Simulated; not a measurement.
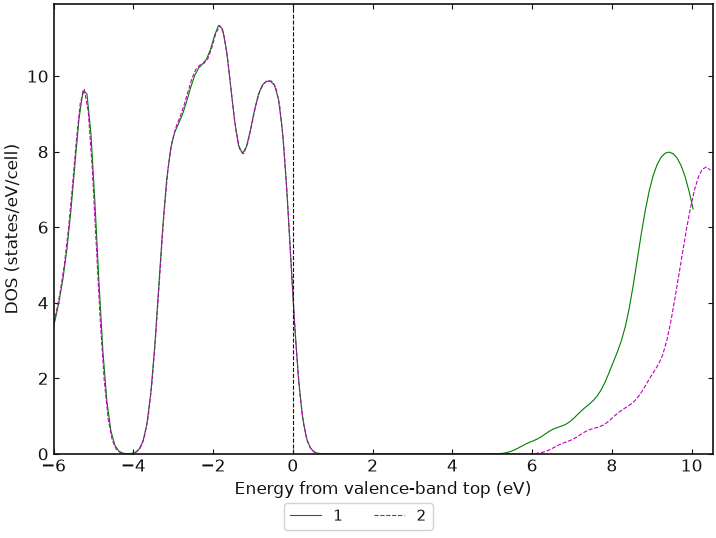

Total densities of states of SiO$_{2}$, space group Fddd, 12 atoms in the primitive cell (a = 8.74 Å, b = 7.73 Å, c = 5.27 Å, α = 82.15°, β = 61.16°, γ = 36.69°), by two methods on the same cell. The DOS curves are built from the levels of the k mesh with Gaussians 0.55 eV wide, which also blur the band edges; ripples of that width can come from the mesh. Each is counted from its own valence-band top.

Question: Which curve is which? The methods: LDA, r2SCAN.

Answer: 1 is LDA; 2 is r2SCAN. LDA gives a gap of 5.53 eV and r2SCAN gives a gap of 6.39 eV.

Settings. LDA: built-in PAW, no spin polarisation, no spin-orbit coupling, 7×7×7 k mesh, 420 eV cutoff, Fermi-Dirac smearing of 0.05 eV. r2SCAN: built-in PAW, no spin polarisation, no spin-orbit coupling, 7×7×7 k mesh, 500 eV cutoff, Fermi-Dirac smearing of 0.05 eV.

Gaps are the smallest over all k points computed. The PAW data sets were made with another functional. LDA, GGA and most meta-GGA functionals understate gaps. The usual form of SiO2 is α-quartz.

Wall time of the runs with 12 atoms in the input: LDA band structure, 13 s; r2SCAN band structure, 19 s. They ran on 4 threads of Intel Xeon 6975P-C (Granite Rapids). Each time covers all that its run computed. The hosts were shared, and the program was a development build.
